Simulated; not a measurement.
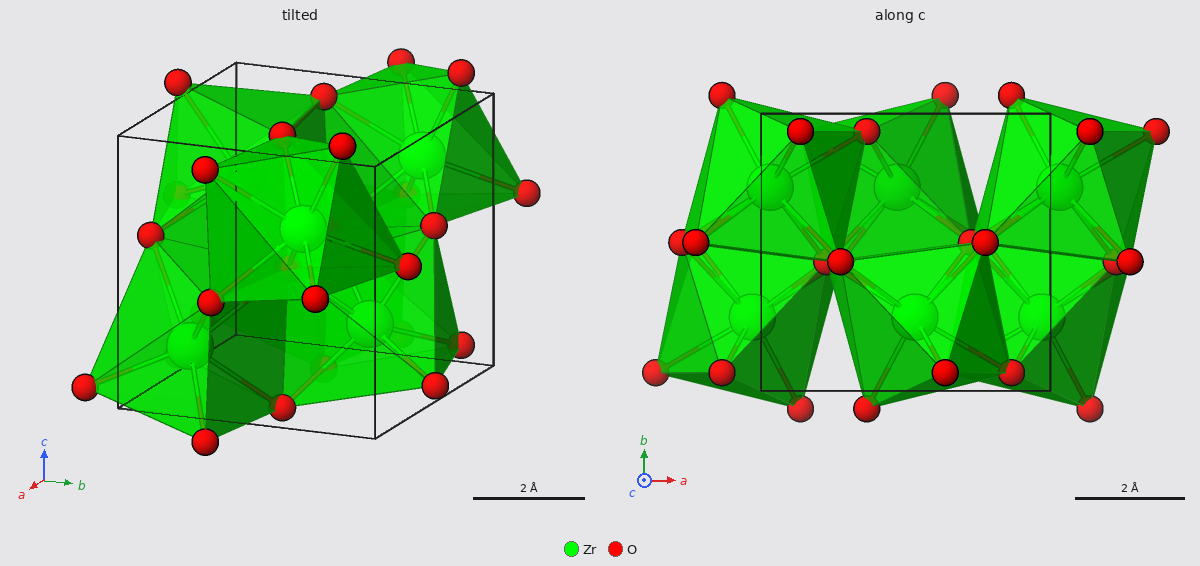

Polyhedral model, viewed slightly off an axis and along the c axis. Lines trace the edges of the conventional unit cell. Some atoms of the next cells are drawn as well.

ZrO2, space group Pca2_1 (No. 29), a = 5.32 Å, b = 5.10 Å, c = 5.13 Å, α = 90.00°, β = 90.00°, γ = 90.00°.

Electronic-structure method: unnamed code, DFT PBE, scalar-relativistic, plane waves, PAW. Parameters: plane-wave cutoff 420 eV, k-points about 0.43 Å⁻¹ apart, Gaussian smearing of 0.01 eV, no spin polarisation.

Q: Metal or not?

A: An insulator at this level, with a gap of 3.98 eV on the k-mesh (the true edges may lie between mesh points, so the gap can be somewhat smaller).

Q: Which way would the volume go on relaxing?

A: The computed pressure is 0.0 GPa, close to zero.

The structure was taken from a structure listed in the Materials Project. Earlier steps of the study, as a rule a relaxation of our own, may have changed the cell and positions, so they can lie some per cent off the listed ones. It went into a calculation with the program.

Timing: a run of the PBE single point behind this (48 atoms in its input) needed 19 s on 4 threads of Arm Neoverse V2, with a peak memory of 2.5 GiB. Command: `dft run input.yaml --threads 4 --pin off --max-ram 10240MiB --backend cpu --events-out ev --progress --plain --runs-dir out`. The host was shared with other jobs. The program was a development build.
